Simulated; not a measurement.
A series of calculations on CsBr

Part 1: Vibrations

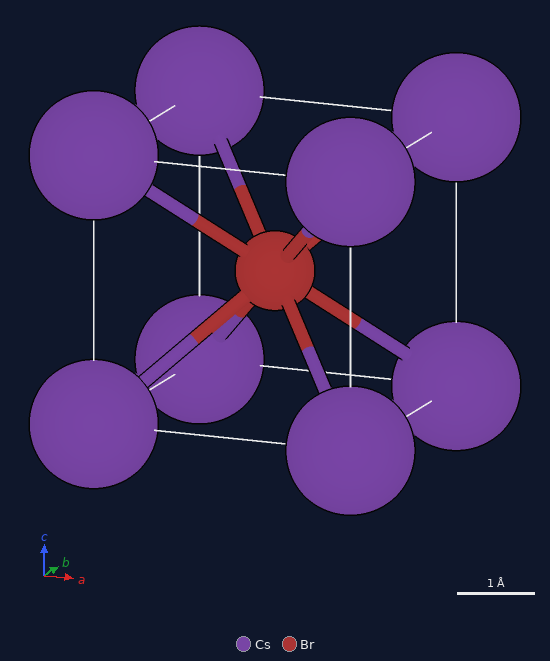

Phonons of a crystal of CsBr relaxed at 25 GPa, space group Pm-3m (No. 221), at the zone centre. Style: ball-and-stick. Shown: the cell of the calculation, slightly off an axis.

These are results of DFT PBEsol, scalar-relativistic, plane waves, PAW, not measurements.

Input
```yaml
crystal:
  lattice:
    - [3.628375684, 0.0, 0.0]
    - [0.0, 3.628375684, 0.0]
    - [0.0, 0.0, 3.628375684]
  atoms:
    - { symbol: Cs, position: [0.0, 0.0, 0.0] }
    - { symbol: Br, position: [0.5, 0.5, 0.5] }
basis:
  ecutwfc: 420
kpoints:
  mp_grid: { grid: [6, 6, 6] }
hamiltonian:
  xc: pbesol
scf:
  occupations: { method: fixed }
output:
  eigenvalues: true
phonons:
  method: dfpt
  dielectric: true
  rigid_motions: translations
  eigenvectors: true
```

Launched with:
```bash
dft run input.yaml --threads 1 --pin off --max-ram 1228MiB --backend cpu --events-out ev --progress --plain --runs-dir out
```

Frequencies are those without the non-analytic (LO–TO) term.

Question: Which optical modes does it have, at what frequencies, and is it stable there?

Answer: The calculation's cell holds 2 atoms, so there are 3 optical modes, in 1 level. The optical modes span T₁u. No level is unstable.

| level | symmetry | frequency (cm⁻¹) | activity |
| --- | --- | --- | --- |
| 1 | T₁u | 185 | infrared-active |

The modes drawn as arrows (one member of each degenerate set):

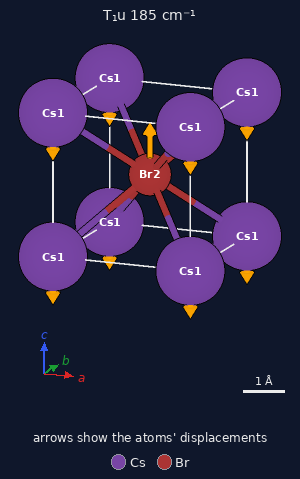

Part 2: One mode

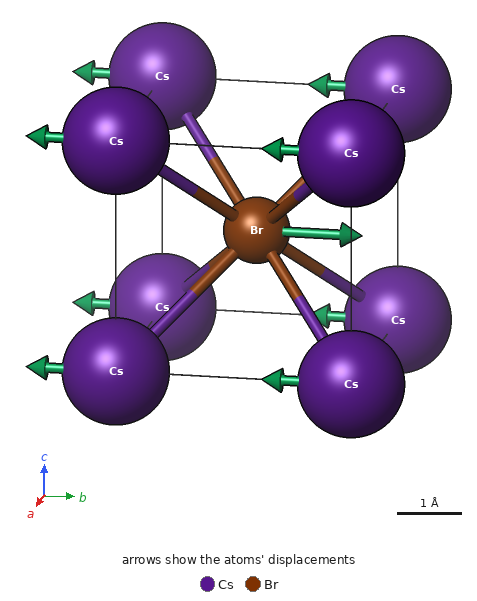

One vibrational mode of a crystal of CsBr relaxed at 12 GPa at the zone centre. The green arrows are the displacements of the atoms (eigenvector over the root of the mass), of arbitrary overall length and sign. Style: ball-and-stick. Shown: the cell of the calculation, slightly off an axis.

The calculation used an electronic-structure code, DFT LDA, scalar-relativistic, plane waves, PAW. Set-up: plane-wave cutoff 420 eV; k-point mesh 6 × 6 × 6; occupations fixed; target pressure 12 GPa; no spin polarisation.

Frequencies are those without the non-analytic (LO–TO) term.

Give the symmetry, activity and frequency of this mode.

This is the T₁u mode (triply degenerate; one member of the set is drawn) at 150 cm⁻¹, the only optical level, infrared-active by symmetry. The Br sublattice moves against the Cs sublattice, along b; the kinetic energy is shared as Br 62 %, Cs 38 %. Its infrared intensity is 2.7 (D/Å)²/amu for the set. The value is the transverse one; the longitudinal partner lies at 176 cm⁻¹.

Part 3: Softest mode

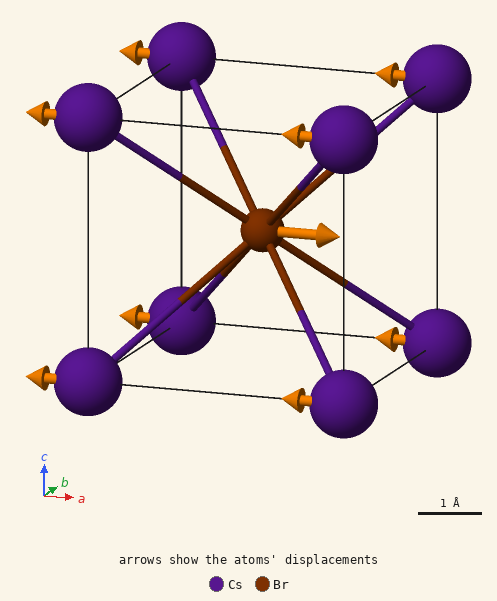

The lowest optical mode of crystalline CsBr relaxed at −1 GPa, space group Pm-3m (No. 221), at the zone centre. Displacements are drawn as orange arrows; their common scale and sign are arbitrary. The picture is a ball-and-stick view of the cell of the calculation, seen slightly off an axis.

The calculation used DFT PBEsol, scalar-relativistic, plane waves, PAW. Set-up: plane-wave cutoff 420 eV; k-point mesh 6 × 6 × 6; occupations fixed; target pressure -1 GPa; no spin polarisation.

Frequencies are those without the non-analytic (LO–TO) term.

Is this crystal at a minimum with respect to the drawn distortion?

Answer. Yes: this softest mode has a real frequency, and so have all others here. That speaks for this wave vector alone: the rest of the zone wasn't checked in this run. This is the T₁u mode (triply degenerate; one member of the set is drawn) at 52 cm⁻¹, the only optical level, infrared-active by symmetry. The Br sublattice moves against the Cs sublattice, along a; the kinetic energy is shared as Br 62 %, Cs 38 %. Its infrared intensity is 2.4 (D/Å)²/amu for the set. The value is the transverse one; the longitudinal partner lies at 98 cm⁻¹.

Wall-clock times: LDA phonon run, 18 s; PBEsol phonon run (2 runs), 18 to 28 s each. They ran on one thread of AMD EPYC 7R43 (Zen 3). Each time covers all that its run computed. The hosts were shared, so the times are rough. The program was a development build.
